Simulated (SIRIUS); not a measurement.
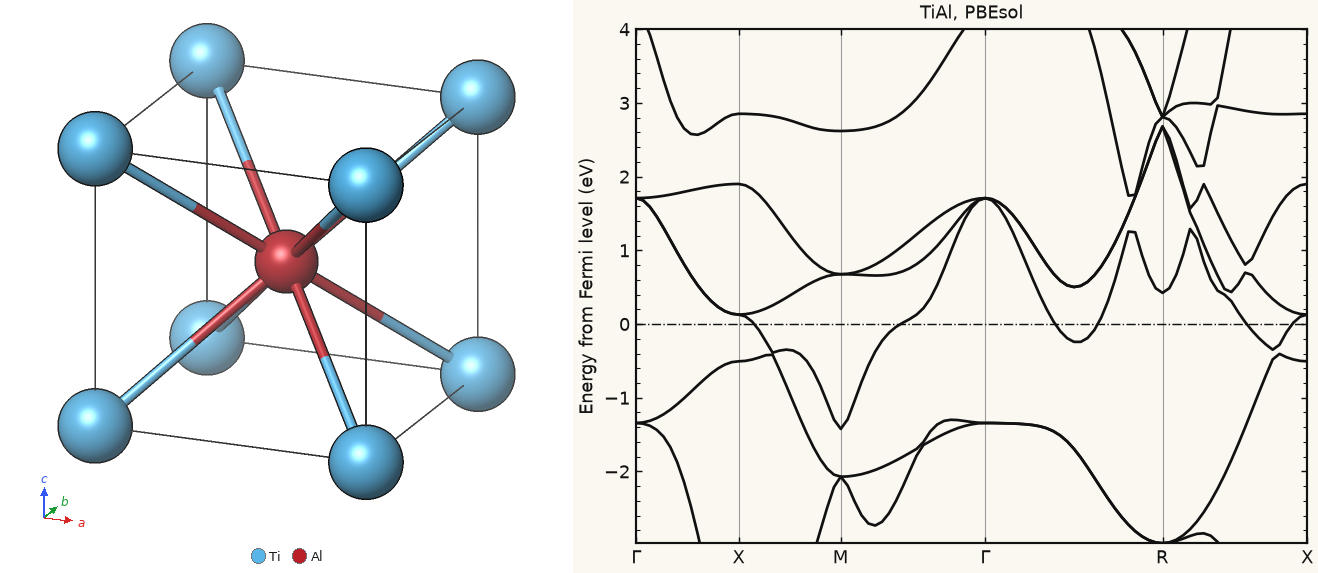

Band structure, beside the structure. Energies are counted from the Fermi level.

System: CsCl-type TiAl, space group Pm-3m, 2 atoms in the cell, cell stretched.

```cif
data_structure
_symmetry_space_group_name_H-M 'Pm-3m'
_symmetry_Int_Tables_number 221
_cell_length_a 3.2209
_cell_length_b 3.2209
_cell_length_c 3.2209
_cell_angle_alpha 90.000
_cell_angle_beta 90.000
_cell_angle_gamma 90.000
_cell_volume 33.41
loop_
_atom_site_label
_atom_site_type_symbol
_atom_site_symmetry_multiplicity
_atom_site_Wyckoff_symbol
_atom_site_fract_x
_atom_site_fract_y
_atom_site_fract_z
_atom_site_occupancy
Ti1 Ti 1 a 0.00000 0.00000 0.00000 1
Al1 Al 1 b 0.50000 0.50000 0.50000 1
```

SIRIUS 7.12.0; PBEsol, all-electron FP-LAPW, collinear spin, ferromagnetic start that ends with little or no moment, no spin-orbit coupling, 8×8×8 k mesh, Fermi-Dirac smearing of 0.05 eV.

Question: Metal, semiconductor or insulator?

Answer: A metal: 1 band crosses the Fermi level along this path.

Question: On which lines of the path do bands cross the Fermi level?

Answer: Bands cross the Fermi level on X–M, M–Γ, Γ–R and R–X, and not on Γ–X.

The usual form of TiAl is tetragonal (L1₀).

Timing: the PBEsol band structure behind this (2 atoms in its input) took 1.7 min on one thread of Arm Neoverse V2. The host was shared with other jobs.
